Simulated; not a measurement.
## Electronic structure of Ga15BiAs16 (cell with a defect) in real space

The calculation's input:

```
crystal:
  lattice:
    - [5.6578590059, -5.6578590059, 5.6578590059]
    - [-5.6578590059, -5.6578590059, -5.6578590059]
    - [5.6578590059, 5.6578590059, -5.6578590059]
  atoms:
    - { symbol: Bi, position: [0.25, 0.25, 0.5] }
    - { symbol: Ga, position: [0.5, 0.25, 0.25] }
    - { symbol: Ga, position: [0.5, 0.0, 0.5] }
    - { symbol: Ga, position: [0.75, 0.25, 0.0] }
    - { symbol: Ga, position: [0.75, 0.0, 0.25] }
    - { symbol: Ga, position: [0.75, 0.75, 0.5] }
    - { symbol: Ga, position: [0.0, 0.25, 0.75] }
    - { symbol: Ga, position: [0.0, 1.0, 0.0] }
    - { symbol: Ga, position: [0.0, 0.75, 0.25] }
    - { symbol: Ga, position: [0.0, 0.5, 0.5] }
    - { symbol: Ga, position: [0.25, 0.0, 0.75] }
    - { symbol: Ga, position: [0.25, 0.75, 0.0] }
    - { symbol: Ga, position: [0.25, 0.5, 0.25] }
    - { symbol: Ga, position: [0.5, 0.75, 0.75] }
    - { symbol: Ga, position: [0.5, 0.5, 0.0] }
    - { symbol: Ga, position: [0.75, 0.5, 0.75] }
    - { symbol: As, position: [0.5, 0.5, 0.75] }
    - { symbol: As, position: [0.75, 0.5, 0.5] }
    - { symbol: As, position: [0.75, 0.25, 0.75] }
    - { symbol: As, position: [0.0, 0.5, 0.25] }
    - { symbol: As, position: [0.0, 0.25, 0.5] }
    - { symbol: As, position: [0.0, 0.0, 0.75] }
    - { symbol: As, position: [0.25, 0.5, 0.0] }
    - { symbol: As, position: [0.25, 0.25, 0.25] }
    - { symbol: As, position: [0.25, 0.0, 0.5] }
    - { symbol: As, position: [0.25, 0.75, 0.75] }
    - { symbol: As, position: [0.5, 0.25, 0.0] }
    - { symbol: As, position: [0.5, 0.0, 0.25] }
    - { symbol: As, position: [0.5, 0.75, 0.5] }
    - { symbol: As, position: [0.75, 0.0, 0.0] }
    - { symbol: As, position: [0.75, 0.75, 0.25] }
    - { symbol: As, position: [0.0, 0.75, 0.0] }
  host:
    lattice:
      - [0.0, 2.828929503, 2.828929503]
      - [2.828929503, 0.0, 2.828929503]
      - [2.828929503, 2.828929503, 0.0]
    atoms:
      - { symbol: Ga, position: [0.0, 0.0, 0.0] }
      - { symbol: As, position: [0.25, 0.25, 0.25] }
basis:
  ecutwfc: 420
  xc_grid: 2
kpoints:
  mp_grid: { grid: [2, 2, 2], shift: [0.5, 0.5, 0.5] }
hamiltonian:
  xc: pbesol
scf:
  occupations: { method: gaussian, width: 0.02 }
output:
  forces: true
  stress: false
  eigenvalues: true
  charged_corrections: { defect_position: [0.25, 0.25, 0.5] }
  write_density: true
  write_potential: true
  elf: true
  volumetric_format: npy
relax:
  adjacent_minimum: "off"
  f_tol: 0.03
  max_steps: 40
```

Launched as:

```sh
dft run input.yaml --threads 8 --pin off --max-ram 16384MiB --backend cpu --events-out ev --progress --plain --runs-dir out
```

The fields are those of the run's last geometry, not of the input's.

Theory: DFT PBEsol, scalar-relativistic, plane waves, PAW.

In a PAW calculation such maps are meaningful between the atoms, not at the nuclei.

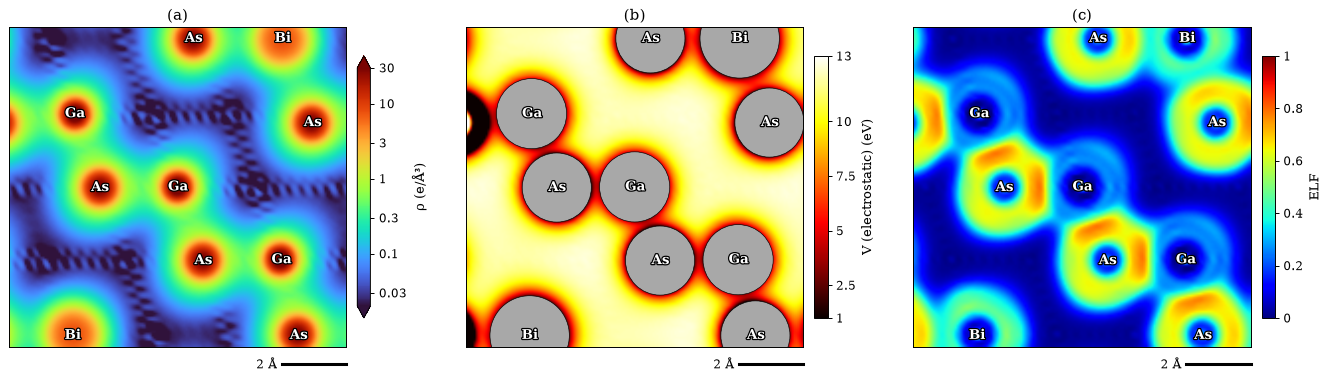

Figure 1. (a) valence pseudo-density; (b) electrostatic potential (local pseudopotential plus Hartree) felt by an electron; (c) ELF on the (010) plane of the calculation cell. Grey discs cover the atomic cores in the potential map.

### What does the map show?

The plane passes through Bi, Ga and As nuclei. Ga–As (2.43 Å): the density is about 0.5 e/Å³ at the midpoint; the ELF peaks at about 0.80 between the atoms; a covalent bond. Bi–As (2.78 Å): ρ is about 0.38 e/Å³ halfway; the ELF is about 0.50 at the midpoint. The density dies away to nearly zero in the voids. The features right at Bi lie inside the PAW spheres, where the map follows smoothed inner orbitals and isn't to be read closely. Outside the cores the potential energy rises away from the atoms and is highest about 2.2 Å from the nearest atoms; its zero is arbitrary.

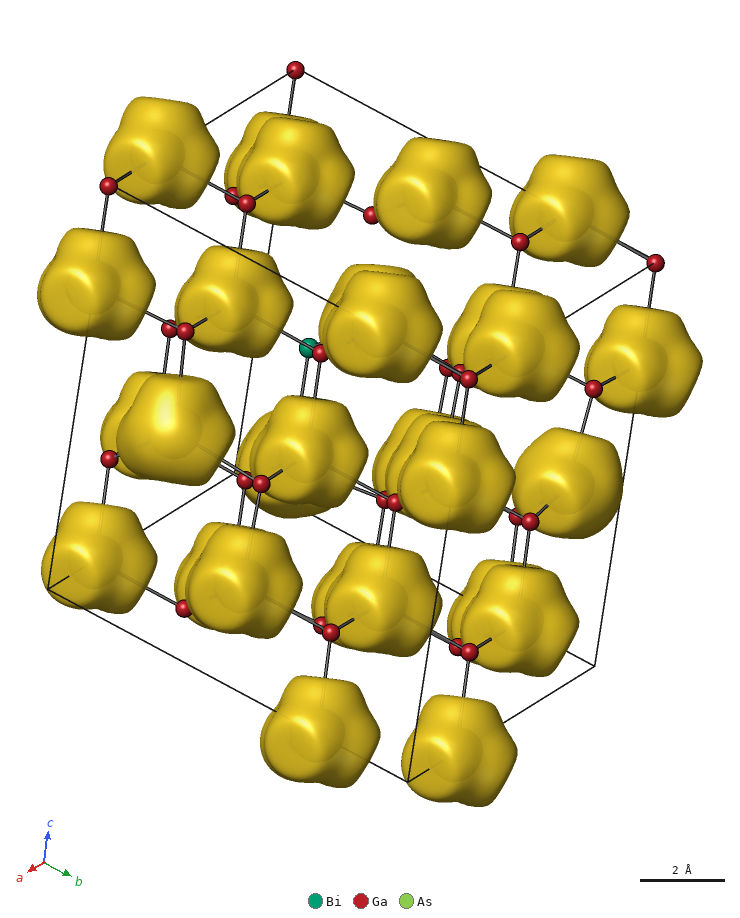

Figure 2. Isosurface of the ELF at 0.55 (yellow), seen slightly off an axis. Only the valence region is drawn (cores and ρ < 0.01 e/Å³ removed). Sticks mark near contacts.

### Identify the bonds, lone pairs and shells in this picture.

The surface consists of 16 regions on As in which the atom's valence shell and bonds are merged, counted in one cell of 32 atoms. Regions shared between cells count once. Along the contacts the grid gives the following. Ga–As (2.42 Å): the ELF peaks at about 0.75 between the atoms: a shared electron pair.

### Metal or insulator at this level of theory?

It is gapped, with a Kohn–Sham gap of 0.72 eV on the k-point mesh (the band edges may lie off the mesh, which would make the gap smaller).

Run time: the PBEsol relaxation behind this (32 atoms in its input) took 67 s on 8 threads of Arm Neoverse V1, with a peak memory of 2.3 GiB. The machine was shared, so the time is rough. The program was a development build.
